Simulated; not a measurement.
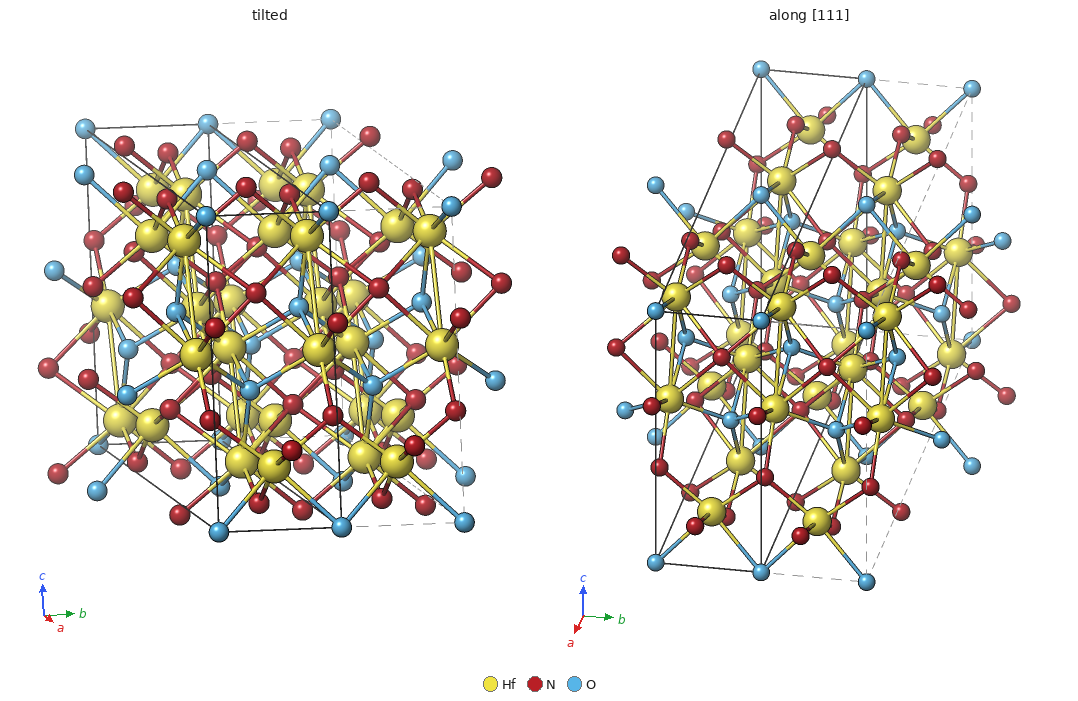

Structure drawing (ball-and-stick), viewed slightly off an axis and along [111]. The solid frame is a single conventional unit cell within a 1×2×1 block. A few atoms beyond the faces are included.

- The structure is one of Hf2N2O.
- The symmetry is that of C2/m (No. 12), on a base-centred monoclinic lattice.
- With Z = 6, the cell contains 12 Hf, 12 N, 6 O.
- Neighbours within bonding distance: Hf 6 to 8 (mean 7.3), N 4 to 5 (mean 4.3) and O 4 to 6 (mean 4.7). Not all metal-metal contacts are counted.

The cell started as a structure listed in the Materials Project. Earlier steps of the study, as a rule a relaxation of our own, may have changed the cell and positions, so they can lie some per cent off the listed ones. An electronic-structure calculation with the program was run on it.

Run time: the r2SCAN single point behind this (15 atoms in its input) took 25 s (wall time) on one NVIDIA H100 GPU, with 2 threads of AMD EPYC 7R13 (Zen 3). The host was shared, and the program was a development build.
